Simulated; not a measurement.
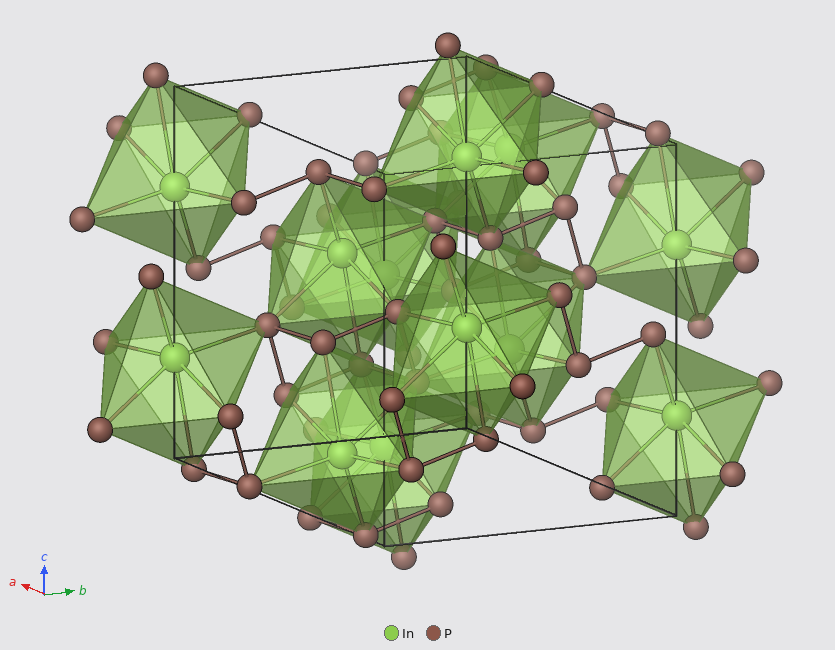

Drawn in the polyhedral manner and seen from a general direction. Lines trace the edges of the conventional unit cell. Some neighbours outside the box are added.

InP3, space group R-3m (No. 166), a = 7.48 Å, b = 7.48 Å, c = 10.11 Å, α = 90.00°, β = 90.00°, γ = 120.00°.

Computational set-up: DFT r2SCAN, scalar-relativistic, plane waves, PAW, plane waves to 500 eV, k-points about 0.16 Å⁻¹ apart, Gaussian smearing of 0.15 eV, no spin polarisation.

Question: Does it come out as a metal, or with a gap?

Answer: A metal: bands cross the Fermi level.

Question: Which way would the volume go on relaxing?

Answer: The computed pressure is -0.1 GPa, close to zero.

Provenance: a structure as deposited in the Crystallography Open Database. Earlier steps of the study may have refined or changed the cell and positions. A calculation with the program used it as input.

The r2SCAN single point behind this (16 atoms in its input) needed 72 s of wall time on 2 threads of Intel Xeon Platinum 8375C (Ice Lake), with a peak memory of 1.9 GiB. The host was shared, so the time is rough. The program was a development build.
